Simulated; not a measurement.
## Geometry relaxation, with input and output: InSe (part 2 of 2)

Continued. System: InSe (P6₃/mmc, 8 atoms in the cell). Method: DFT PBE, scalar-relativistic, plane waves, PAW, no spin polarisation; cutoff 420 eV, 12×12×2 k-mesh, Gaussian smearing of 0.02 eV. The structure comes from a database or a generator, so it may or may not be a known phase.

Geometry of the input (Å; fractional positions):
```
4.0362  0.0000  0.0000
-2.0181  3.4955  0.0000
0.0000  0.0000  18.0261
In 0.3333  0.6667  0.1725
In 0.6667  0.3333  0.6725
In 0.3333  0.6667  0.3275
In 0.6667  0.3333  0.8275
Se 0.3333  0.6667  0.6023
Se 0.6667  0.3333  0.1023
Se 0.3333  0.6667  0.8977
Se 0.6667  0.3333  0.3977
```

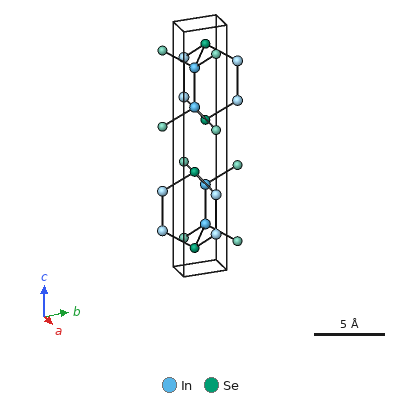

The geometry at step 2 of the log (ball-and-stick view of the cell of the calculation, seen slightly off an axis; neighbours outside the cell are drawn fainter).

**What the program printed, continued**
```
SCF iter   1: F=—  HF=-44271.889639 eV  |F-HF|=—  |Δ(HF+E_count)|=         —  Δρ=5.74e-4  dr2=4.50e-4  ethr=4.85e-7  ⟨swp⟩=3.3  Hψ=12798  notcnv=0  defer=1
preconditioner: auto → Resta (q_TF=auto, 2.394 Å⁻¹)  ε∞=3.2  [insulator: Δε(μ)=0.536 eV  Ē_g=13.814 eV  σ=0.020 eV  W_gap=1.00  n_scr=66 (ndim 8)  ℏωp=20.3 eV  f_vac=0.138  D(μ)=0.00/eV (n_scr^D=0)  ε∞_Penn≈3.2]
SCF iter   2: F=—  HF=-44271.889529 eV  |F-HF|=—  |Δ(HF+E_count)|=   1.10e-4  Δρ=2.52e-4  dr2=6.69e-5  ethr=3.88e-7  ⟨swp⟩=2.0  Hψ=3431  notcnv=0  defer=1
SCF iter   3: F=—  HF=-44271.889546 eV  |F-HF|=—  |Δ(HF+E_count)|=   1.73e-5  Δρ=5.33e-5  dr2=5.64e-6  ethr=5.76e-8  ⟨swp⟩=2.0  Hψ=4552  notcnv=0  defer=1
SCF iter   4: F=—  HF=-44271.889549 eV  |F-HF|=—  |Δ(HF+E_count)|=   2.59e-6  Δρ=1.42e-5  dr2=1.01e-6  ethr=4.86e-9  ⟨swp⟩=2.0  Hψ=3184  notcnv=0  defer=1
SCF iter   5: F=-44271.889549 eV  HF=-44271.889549 eV  |F-HF|=2.19e-8  |Δ(HF+E_count)|=   1.50e-7  Δρ=4.18e-6  dr2=6.81e-8  ethr=7.76e-11  ⟨swp⟩=7.7  Hψ=19061  notcnv=0
SCF 4 converged in 5 iterations: F = -44271.889549 eV  dr2 = 6.81e-8
  greatest PAW one-centre occupation: 1.000 electrons in one spin orbital (limit 2), on the Se atom at site 6 (counted from 0), in its partial waves of l = 2
relax step   4: F+E_penalty+E_count = -44271.88954885 eV  Δ(F+E_penalty+E_count) = -1.108e-3 eV  max|allowed force component| = 7.235e-3 eV/Å  Δτ_max = 0.0064 Å  P = +0.377 GPa  Ω = 254.322 Å³  energy of the carried Pulay correction = -7.251e-18 eV  fix = [volume]  reactions: volume +0.377 GPa  (5 SCF iters, dr2 threshold 9.00e-8 eV, accepted)
Basis set: ecut = 420 eV, 4943 PW (Γ), exchange–correlation on 60×60×240 points (8 copies of the dense FFT grid, shifted against one another)
Initial wavefunctions: pseudopotential atomic-orbital guess (no wavefunctions were taken with the density)
iter 1 solved again at ethr=1.43e-7 eV; its pass at ethr=3.10e-3 eV (dr2=1.66e-4 eV) is discarded
SCF iter   1: F=—  HF=-44271.885190 eV  |F-HF|=—  |Δ(HF+E_count)|=         —  Δρ=1.97e-4  dr2=2.68e-6  ethr=1.43e-7  ⟨swp⟩=3.1  Hψ=17311  notcnv=0
preconditioner: auto → Resta (q_TF=auto, 2.394 Å⁻¹)  ε∞=3.2  [insulator: Δε(μ)=0.539 eV  Ē_g=13.813 eV  σ=0.020 eV  W_gap=1.00  n_scr=66 (ndim 8)  ℏωp=20.3 eV  f_vac=0.139  D(μ)=0.00/eV (n_scr^D=0)  ε∞_Penn≈3.2]
SCF iter   2: F=—  HF=-44271.888437 eV  |F-HF|=—  |Δ(HF+E_count)|=   3.25e-3  Δρ=9.94e-5  dr2=5.83e-7  ethr=2.31e-9  ⟨swp⟩=2.3  Hψ=3478  notcnv=0
SCF iter   3: F=—  HF=-44271.889547 eV  |F-HF|=—  |Δ(HF+E_count)|=   1.11e-3  Δρ=1.40e-5  dr2=2.77e-8  ethr=5.02e-10  ⟨swp⟩=3.2  Hψ=4632  notcnv=0
SCF iter   4: F=—  HF=-44271.889569 eV  |F-HF|=—  |Δ(HF+E_count)|=   2.18e-5  Δρ=1.53e-6  dr2=5.04e-9  ethr=2.39e-11  ⟨swp⟩=2.0  Hψ=4864  notcnv=0
SCF iter   5: F=—  HF=-44271.889569 eV  |F-HF|=—  |Δ(HF+E_count)|=   1.76e-7  Δρ=4.32e-7  dr2=8.85e-10  ethr=4.34e-12  ⟨swp⟩=3.0  Hψ=4864  notcnv=0
SCF iter   6: F=-44271.889569 eV  HF=-44271.889569 eV  |F-HF|=2.47e-10  |Δ(HF+E_count)|=   6.46e-9  Δρ=1.71e-7  dr2=1.70e-10  ethr=1.00e-12  ⟨swp⟩=6.0  Hψ=11451  notcnv=0
SCF 5 converged in 6 iterations: F = -44271.889569 eV  dr2 = 1.70e-10
relax step   5: F+E_penalty+E_count = -44271.88956922 eV  Δ(F+E_penalty+E_count) = -2.037e-5 eV  max|allowed force component| = 7.205e-3 eV/Å  Δτ_max = 0.0000 Å  P = +0.375 GPa  Ω = 254.322 Å³  fix = [volume]  reactions: volume +0.375 GPa  stress off target by 5.69e-2 GPa on what of the cell is left free  SCF on the basis re-selected at this cell (its energy is not comparable with the rows above)  (6 SCF iters)
basis re-selected at this cell: Δ(F+E_penalty+E_count) = -2.037e-5 eV, ΔP = -0.001 GPa vs the last step (what re-selecting the basis moved, of the pressure what is left beyond the Pulay correction that the steps carried, after the strain that the cell walked since its last selection, with what the two solves' SCF thresholds leave and, on support functions, any second-order correction that the steps lacked; it is no measure of the basis error at this ecutwfc). The dense FFT grid was sized anew with the basis: this SCF ran on 30×30×120 points, the steps before it on 27×27×125, so part of this shift can come from that change (see relax.cell in the input reference). This SCF's stress stands 5.69e-2 GPa from its target on what of the cell is left free (relax.cell.stress_tol is 1.00e-1 GPa) and its largest allowed force component is 7.20e-3 eV/Å (relax.f_tol is 1.00e-2 eV/Å): within both
SCF converged after 6 iterations
Free energy (F): -44271.889569 eV
Harris-Foulkes:  -44271.889569 eV  (|F-HF|=2.47e-10)
Internal energy: -44271.889569 eV  (E = F + TS)
E sigma→0 (E₀):  -44271.889569 eV
Fermi energy:    6.355567 eV
--- Per-component energies (eV) ---
  E_band       = -1934.460322
  E_kinetic    = 1441.943594
  E_local      = -16595.663286  (includes V_loc(G=0)·N_el)
  E_nonlocal   = -914.032398
  E_hartree    = 7629.399318
  E_xc         = -1275.776898
  E_vxc        = -786.684364  (∫ρ·V_xc dr)
  E_paw        = -24265.590505  (= ΣΔE_a)
  E_vpaw       = -338.821307  (= ΣTr[D̂ρ^β])
  E_aug_tail   = -0.002302  (compensation charges beyond the density's cutoff)
  E_ewald      = -10292.167091
  E_smearing   = -0.000000  (= −TS)
  E_closure    = 0.000000  (closes the sum)
  Σ components = -44271.889569   (vs F -44271.889569, Δ=0.00e0)
--- Forces (eV/Å), atoms counted from 1 ---
  atom   1  In    -0.00000000     0.00000000    -0.00198725
  atom   2  In     0.00000000    -0.00000000    -0.00198725
  atom   3  In    -0.00000000     0.00000000     0.00198725
  atom   4  In     0.00000000    -0.00000000     0.00198725
  atom   5  Se    -0.00000000     0.00000000     0.00720465
  atom   6  Se     0.00000000    -0.00000000     0.00720465
  atom   7  Se    -0.00000000     0.00000000    -0.00720465
  atom   8  Se     0.00000000    -0.00000000    -0.00720465
  max |Σ_I F_I| component: 1.39e-17 eV/Å
--- Stress (GPa, compression-positive) ---
        0.403879      -0.000000       0.000000
       -0.000000       0.403879       0.000000
        0.000000       0.000000       0.318505
  P = ⅓ Tr σ = 0.3754 GPa (3.754 kbar)
--- Band table (eV; the first three rows and the last of 38) ---
  k-point 0: bands = ["-41.1341", "-41.1341", "-41.1341", "-41.1341", "-41.1341", "-41.1341", "-41.1341", "-41.1341", "-41.1027", "-41.1027", "-41.1027", "-41.1027", "-41.1027", "-41.1027", "-41.1026", "-41.1026", "-41.0912", "-41.0912", "-41.0912", "-41.0912", "-8.4745", "-8.4743", "-8.3010", "-8.3010", "-8.3009", "-8.3009", "-8.2245", "-8.2245", "-8.2245", "-8.2245", "-8.2162", "-8.2162", "-8.2161", "-8.2161", "-8.0511", "-8.0511", "-8.0510", "-8.0510", "-8.0198", "-8.0182", "-6.9874", "-6.8682", "-6.8674", "-6.7426", "0.1829", "0.3690", "2.2552", "2.7893", "4.9478", "4.9478", "4.9747", "5.0187", "5.0187", "5.0347", "5.0347", "5.1078", "5.1078", "6.0865", "6.6247", "7.6005", "8.2489", "8.2740", "10.4462", "10.4462", "10.5152", "10.5152", "11.5837", "11.6630", "11.6630", "11.7993"]
  k-point 1: bands = ["-41.1341", "-41.1341", "-41.1341", "-41.1341", "-41.1341", "-41.1341", "-41.1341", "-41.1341", "-41.1027", "-41.1027", "-41.1027", "-41.1027", "-41.1027", "-41.1027", "-41.1027", "-41.1027", "-41.0912", "-41.0912", "-41.0912", "-41.0912", "-8.4743", "-8.4743", "-8.3009", "-8.3009", "-8.3009", "-8.3009", "-8.2245", "-8.2245", "-8.2245", "-8.2245", "-8.2162", "-8.2162", "-8.2162", "-8.2162", "-8.0511", "-8.0511", "-8.0511", "-8.0511", "-8.0190", "-8.0190", "-6.9528", "-6.9528", "-6.7800", "-6.7800", "0.2693", "0.2693", "2.5078", "2.5078", "4.9704", "4.9704", "4.9704", "4.9704", "5.0841", "5.0841", "5.0841", "5.0841", "5.4228", "5.4228", "7.2306", "7.2306", "8.2687", "8.2687", "10.4791", "10.4791", "10.4791", "10.4791", "11.7323", "11.7323", "11.7323", "11.7323"]
  k-point 2: bands = ["-41.1341", "-41.1341", "-41.1341", "-41.1341", "-41.1341", "-41.1341", "-41.1341", "-41.1341", "-41.1027", "-41.1027", "-41.1027", "-41.1027", "-41.1027", "-41.1027", "-41.1027", "-41.1027", "-41.0912", "-41.0912", "-41.0912", "-41.0912", "-8.4741", "-8.4739", "-8.3225", "-8.3213", "-8.2999", "-8.2998", "-8.2491", "-8.2478", "-8.2201", "-8.2200", "-8.2178", "-8.2178", "-8.2131", "-8.2131", "-8.0693", "-8.0683", "-8.0517", "-8.0516", "-7.9952", "-7.9949", "-6.9207", "-6.8050", "-6.8037", "-6.6824", "0.2225", "0.3926", "2.2688", "2.7077", "4.4814", "4.6040", "4.6114", "4.7827", "4.8612", "4.9412", "4.9560", "5.0392", "5.1990", "6.0498", "7.0948", "7.8413", "8.6119", "8.6307", "10.0541", "10.1827", "10.5227", "10.5797", "11.3027", "11.5298", "11.6692", "11.8107"]
  k-point 37: bands = ["-41.1340", "-41.1340", "-41.1340", "-41.1340", "-41.1340", "-41.1340", "-41.1340", "-41.1340", "-41.1027", "-41.1027", "-41.1027", "-41.1027", "-41.1027", "-41.1027", "-41.1027", "-41.1027", "-41.0911", "-41.0911", "-41.0911", "-41.0911", "-8.5747", "-8.5747", "-8.4865", "-8.4865", "-8.4183", "-8.4183", "-8.3176", "-8.3176", "-8.2155", "-8.2155", "-8.1817", "-8.1817", "-8.1713", "-8.1713", "-8.0821", "-8.0821", "-8.0816", "-8.0816", "-7.8936", "-7.8936", "-5.7442", "-5.7442", "-5.6876", "-5.6876", "0.1813", "0.1813", "0.9639", "0.9639", "2.4922", "2.4922", "2.8331", "2.8331", "3.8142", "3.8142", "4.1209", "4.1209", "4.6264", "4.6264", "8.1271", "8.1271", "8.5013", "8.5013", "9.6258", "9.6258", "10.6021", "10.6021", "11.7635", "11.7635", "12.6797", "12.6797"]
--- Relaxed structure (4 steps of the walk, 3 accepted, 1 SCFs on fresh bases) ---
  F+E_penalty+E_count = -44271.88956922 eV   max|allowed force component| = 7.205e-3 eV/Å   (the final SCF, on the basis selected at the relaxed cell)
  cell:  # Å, volume = 254.3217 Å³
    - [4.071810938461442, -2.9121898015381846e-11, 1.3803004396179536e-33]
    - [-2.0359054692055008, 3.526291712129525, -1.1151725293332047e-33]
    - [6.164546600350237e-33, -2.19183879123564e-33, 17.71240888582138]
  atoms:
    - { symbol: In, position: [0.33333333333333326, 0.6666666666666666, 0.17039259796339465] }
    - { symbol: In, position: [0.6666666666666665, 0.33333333333333337, 0.6703925979633945] }
    - { symbol: In, position: [0.33333333333333326, 0.6666666666666666, 0.3296074020366053] }
    - { symbol: In, position: [0.6666666666666665, 0.33333333333333337, 0.8296074020366054] }
    - { symbol: Se, position: [0.33333333333333326, 0.6666666666666666, 0.5982063134318165] }
    - { symbol: Se, position: [0.6666666666666665, 0.33333333333333337, 0.09820631343181654] }
    - { symbol: Se, position: [0.33333333333333326, 0.6666666666666666, 0.9017936865681835] }
    - { symbol: Se, position: [0.6666666666666665, 0.33333333333333337, 0.40179368656818343] }
```

**Trajectory as extended XYZ (Å, eV, eV/Å), 5 frames, from step=1 to step=5**
```
8
Lattice="4.0362 0.0000 0.0000 -2.0181 3.4955 0.0000 0.0000 0.0000 18.0261" Properties=species:S:1:pos:R:3:forces:R:3 step=1 energy=-44271.85975 pressure_GPa=1.53
In    0.0000    2.3303    3.1089    0.0000   0.0000   0.0967
In    2.0181    1.1652   12.1220    0.0000   0.0000   0.0967
In    0.0000    2.3303    5.9041    0.0000   0.0000  -0.0967
In    2.0181    1.1652   14.9172    0.0000   0.0000  -0.0967
Se    0.0000    2.3303   10.8575    0.0000   0.0000  -0.2272
Se    2.0181    1.1652    1.8444    0.0000   0.0000  -0.2272
Se    0.0000    2.3303   16.1817    0.0000   0.0000   0.2272
Se    2.0181    1.1652    7.1687    0.0000   0.0000   0.2272
8
Lattice="4.0595 0.0000 0.0000 -2.0298 3.5156 0.0000 0.0000 0.0000 17.8200" Properties=species:S:1:pos:R:3:forces:R:3 step=2 energy=-44271.84336 pressure_GPa=-0.55 accepted=F
In    0.0000    2.3438    3.0155    0.0000   0.0000  -0.0201
In    2.0298    1.1719   11.9255    0.0000   0.0000  -0.0201
In    0.0000    2.3438    5.8945    0.0000   0.0000   0.0201
In    2.0298    1.1719   14.8044    0.0000   0.0000   0.0201
Se    0.0000    2.3438   10.5955    0.0000   0.0000   0.2988
Se    2.0298    1.1719    1.6855    0.0000   0.0000   0.2988
Se    0.0000    2.3438   16.1345    0.0000   0.0000  -0.2988
Se    2.0298    1.1719    7.2245    0.0000   0.0000  -0.2988
8
Lattice="4.0627 0.0000 0.0000 -2.0313 3.5184 0.0000 0.0000 0.0000 17.7921" Properties=species:S:1:pos:R:3:forces:R:3 step=3 energy=-44271.88844 pressure_GPa=0.46
In    0.0000    2.3456    3.0374    0.0000   0.0000   0.0058
In    2.0313    1.1728   11.9334    0.0000   0.0000   0.0058
In    0.0000    2.3456    5.8587    0.0000   0.0000  -0.0058
In    2.0313    1.1728   14.7547    0.0000   0.0000  -0.0058
Se    0.0000    2.3456   10.6497    0.0000   0.0000   0.0059
Se    2.0313    1.1728    1.7536    0.0000   0.0000   0.0059
Se    0.0000    2.3456   16.0385    0.0000   0.0000  -0.0059
Se    2.0313    1.1728    7.1425    0.0000   0.0000  -0.0059
8
Lattice="4.0718 0.0000 0.0000 -2.0359 3.5263 0.0000 0.0000 0.0000 17.7124" Properties=species:S:1:pos:R:3:forces:R:3 step=4 energy=-44271.88955 pressure_GPa=0.38
In    0.0000    2.3509    3.0181    0.0000   0.0000  -0.0018
In    2.0359    1.1754   11.8743    0.0000   0.0000  -0.0018
In    0.0000    2.3509    5.8381    0.0000   0.0000   0.0018
In    2.0359    1.1754   14.6943    0.0000   0.0000   0.0018
Se    0.0000    2.3509   10.5957    0.0000   0.0000   0.0072
Se    2.0359    1.1754    1.7395    0.0000   0.0000   0.0072
Se    0.0000    2.3509   15.9729    0.0000   0.0000  -0.0072
Se    2.0359    1.1754    7.1167    0.0000   0.0000  -0.0072
8
Lattice="4.0718 0.0000 0.0000 -2.0359 3.5263 0.0000 0.0000 0.0000 17.7124" Properties=species:S:1:pos:R:3:forces:R:3 step=5 energy=-44271.88957 pressure_GPa=0.38
In    0.0000    2.3509    3.0181    0.0000   0.0000  -0.0020
In    2.0359    1.1754   11.8743    0.0000   0.0000  -0.0020
In    0.0000    2.3509    5.8381    0.0000   0.0000   0.0020
In    2.0359    1.1754   14.6943    0.0000   0.0000   0.0020
Se    0.0000    2.3509   10.5957    0.0000   0.0000   0.0072
Se    2.0359    1.1754    1.7395    0.0000   0.0000   0.0072
Se    0.0000    2.3509   15.9729    0.0000   0.0000  -0.0072
Se    2.0359    1.1754    7.1167    0.0000   0.0000  -0.0072
```

**Key numbers**

| quantity | value |
| --- | --- |
| outcome | converged |
| space group (tolerance 0.01 Å) | P6₃/mmc (194) |
| electrons treated | 116 |
| free energy | −44271.8896 eV |
| Fermi energy | 6.356 eV |
| gap on the k-point mesh | 0.54 eV |
| pressure | 0.38 GPa |
| final volume | 254.32 Å³ |
| largest force (length of the vector) at the end | 0.007 eV/Å |
| final cell | a = 4.072 Å, b = 4.072 Å, c = 17.712 Å, α = 90.00°, β = 90.00°, γ = 120.00° |
| hardware | 1 thread of Intel Xeon @ 2.90GHz (Ice Lake), 16 GiB of memory available, shared host |
| wall time | 3 min |
| peak memory | 0.86 GiB |
